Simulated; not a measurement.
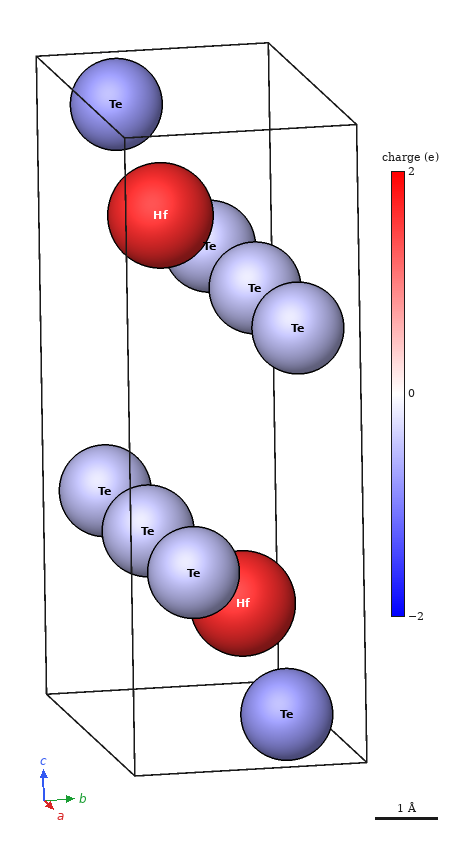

An orthographic spheres-only view of the structure, slightly off an axis. The edges of the simulation cell are marked. The atoms of this HfTe$_{3}$ cell are coloured by their Bader charge.

Electronic-structure method: DFT PBE, scalar-relativistic, plane waves, PAW. Parameters: plane waves up to 420 eV, a 6×10×4 sampling of the Brillouin zone, Gaussian smearing of 0.1 eV, no spin polarisation.

> What charges do the elements carry?

Most positive: Hf; most negative: Te. Charges: about Hf +1.6 e; Te -0.8 to -0.4 e.

The structure was taken from a structure listed in the Materials Project. Earlier steps of the study, as a rule a relaxation of our own, may have changed the cell and positions, so they can lie some per cent off the listed ones. A calculation with the program used it as input.

Timing: a run of the PBE single point behind this (8 atoms in its input) needed 7.9 min on one thread of Arm Neoverse V1, with a peak memory of 2.1 GiB. The host was shared, so the time is rough. The program was a development build.
